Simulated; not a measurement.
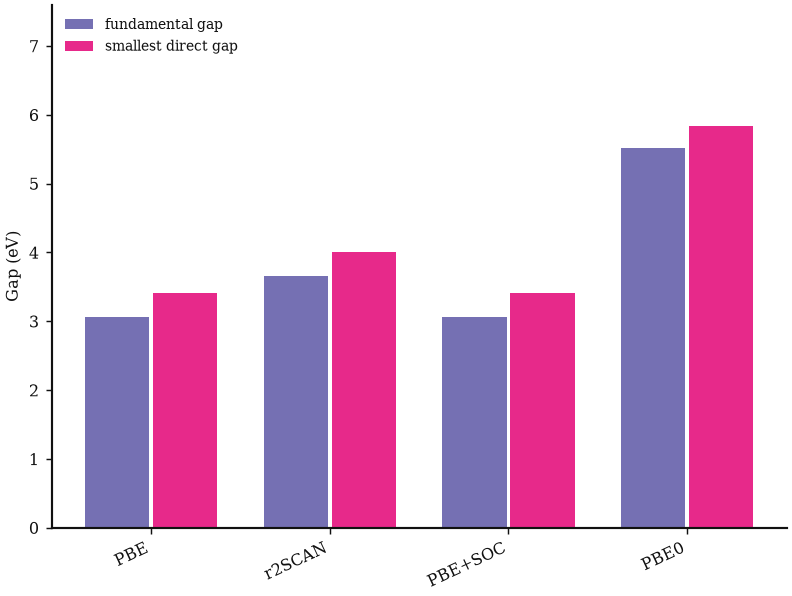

Gaps of CaSb₂O₆, space group P-31m, 9 atoms in the cell, at several levels of theory on one cell (plane waves and PAW; edges over the mesh and the special points).

Question: How does the gap depend on the level, and does its kind change?

Answer: In rising order: PBE 3.06 eV, PBE+SOC 3.06 eV, r2SCAN 3.66 eV and PBE0 5.52 eV. It is indirect at every level.

Run times: 4 timed runs behind this needed 5.7 to 93 s of wall time each, on 2 threads of AMD EPYC 7R13 (Zen 3), plus one NVIDIA H100 GPU for 2 of the runs. Shared hosts; development build.
